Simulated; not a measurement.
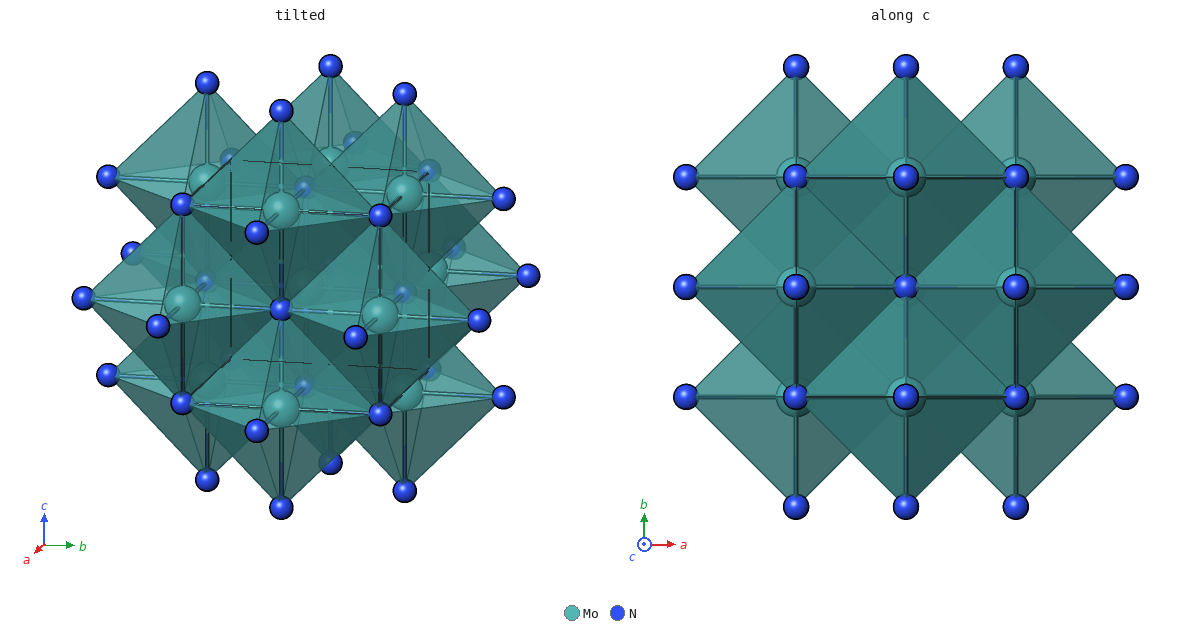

We look at a polyhedral model of the crystal slightly off an axis and along the c axis. The wireframe shows the conventional unit cell. Some atoms of the next cells are drawn as well.

Write a short crystallographic description.

- The structure is one of MoN.
- The atoms follow space group Fm-3m (No. 225); the Bravais lattice is face-centred cubic.
- Type of structure: rock salt (NaCl type).
- The cell comprises 4 formula units: 4 Mo, 4 N.
- The polyhedra are MoN6 octahedra; they share corners and edges.
- The coordination shell of Mo holds six N in an octahedral arrangement. About every N there are six Mo in an octahedral arrangement. Not all metal-metal contacts are counted.
- The bonds build a three-dimensional framework.

The cell started as a structure as deposited in the Crystallography Open Database, with elements exchanged, so it need not be a known form of the compound. The final geometry of a relaxation with the program, DFT r2SCAN, scalar-relativistic, plane waves, PAW is shown.

The r2SCAN cell relaxation behind this (2 atoms in its input) took 18 s on one thread of Arm Neoverse V1, with a peak memory of 0.4 GiB. Launch command: `dft run input.yaml --threads 1 --pin off --max-ram 2560MiB --backend cpu --events-out ev --progress --plain --runs-dir out`. The host was shared, and the program was a development build.
